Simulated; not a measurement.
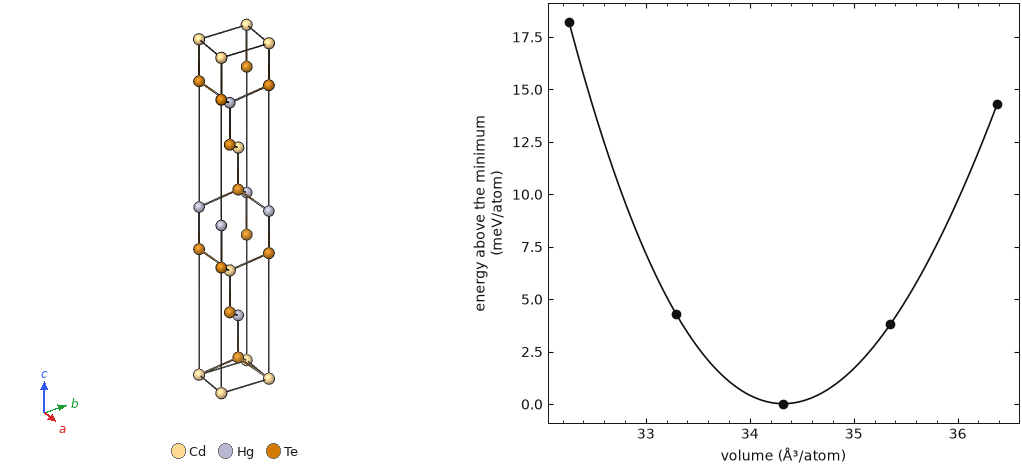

Plotted: energy above the minimum against volume for CdHgTe₂, space group R3m (No. 160). The conventional cell is drawn beside the plot.

The given structure:
```
Cd Hg Te
1.0
     2.29951    1.32762    7.49501
    -2.29951    1.32762    7.49501
     0.00000   -2.65524    7.49501
Cd Hg Te
1 1 2
Direct
  0.99974 0.99974 0.99974
  0.49996 0.49996 0.49996
  0.12489 0.12489 0.12489
  0.62541 0.62541 0.62541
```

Computed with an electronic-structure code: third-order Birch-Murnaghan fit to density functional energies at scaled volumes of the given relaxed cell, shape and atoms relaxed at each volume; energies count from the fitted minimum; plane waves with PAW datasets, Γ-centred k mesh. Level: PBEsol, no spin polarisation.

```csv
setting,value
wave cutoff,420 eV
k mesh,12×12×12
occupations,Gaussian
smearing width,0.1 eV
```

From this curve and the settings, what does the calculation give for the pressure at the same points?

The pressure falls from 3.00 GPa at volume 32.263 Å³/atom to −2.10 GPa at 36.381 Å³/atom, and changes sign near 34.3 Å³/atom.

```csv
volume (Å³/atom),pressure (GPa)
32.263,3.00
33.292,1.37
34.322,0.00
35.352,-1.14
36.381,-2.10
```

Limits of the calculation: bands touch, and spin-orbit coupling could open a gap.

Wall times with 4 atoms in the input, where recorded: PBEsol fixed-volume relaxation (4 runs), 1.8 to 3.2 min each on one thread of Intel Xeon 6975P-C (Granite Rapids); PBEsol cell relaxation, 10 min on one thread of Arm Neoverse V2. This isn't a like-for-like benchmark. The hosts were shared, and the program was a development build.
